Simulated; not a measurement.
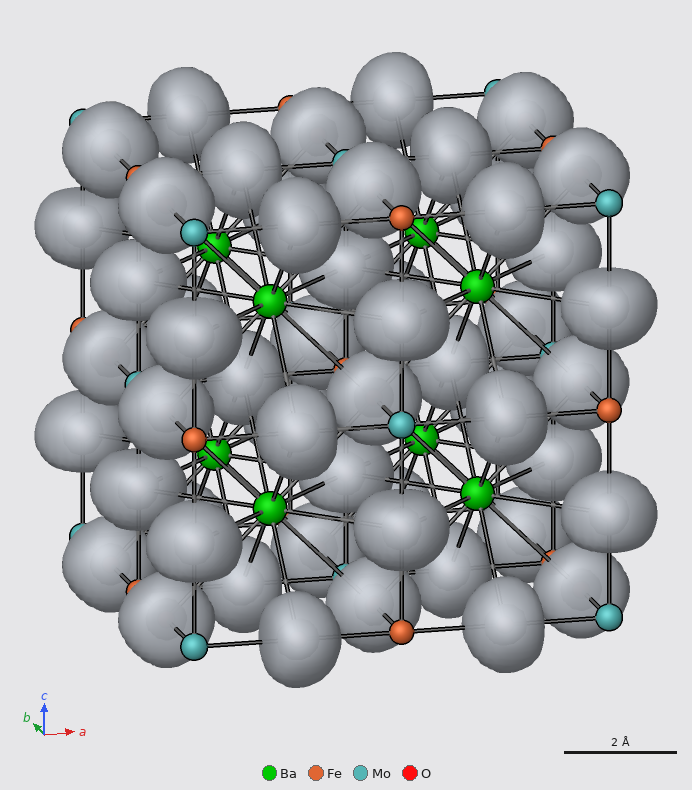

The picture shows: Ba$_{2}$FeMoO$_{6}$. Isosurface of the ELF at 0.7 (grey), seen slightly off an axis. Core shells and regions of very low density are left out. Sticks mark near contacts.

Space group Fm-3m; changed on purpose from its base cell (volume × 0.88, shape and atoms relaxed); computed pressure about 13 GPa in this cell; the program warned that a starting moment wasn't kept; spin-polarised, but the moments vanished.

Method: DFT PBEsol, scalar-relativistic, plane waves, PAW.

Core electrons are frozen (PAW), and the valence fields are smoothed inside the atomic spheres.

Q: Identify the bonds, lone pairs and shells in this picture.

A: The ELF exceeds this value in 24 regions wrapped around O (the valence shell of each), counted in one cell of 40 atoms. Regions shared between cells count once. Along the contacts the grid gives the following. Fe–O (1.91 Å): the ELF peaks at about 0.85 in the valence shell of O, 0.6 Å from its nucleus, and is about 0.15 at the midpoint: no shared electron pair shows on this line. Mo–O (1.93 Å): the ELF peaks at about 0.80 in the valence shell of O, 0.6 Å from its nucleus, and drops to about 0.20 between the two atoms (no shared electron pair shows on this line).

Q: Does the calculation make it a metal, or give it a gap?

A: It is gapped, with a Kohn–Sham gap of 0.48 eV at the computed k-points (the band edges may lie off the mesh, which would make the gap smaller).

Time and hardware: the PBEsol relaxation behind this (10 atoms in its input) took 1.8 min on 2 threads of Intel Xeon Platinum 8259CL (Skylake/Cascade Lake), with a peak memory of 0.73 GiB. Launch command: `dft run input.yaml --threads 2 --pin off --max-ram 5120MiB --backend cpu --events-out ev --progress --plain --runs-dir out`. The host was shared with other jobs. The program was a development build.
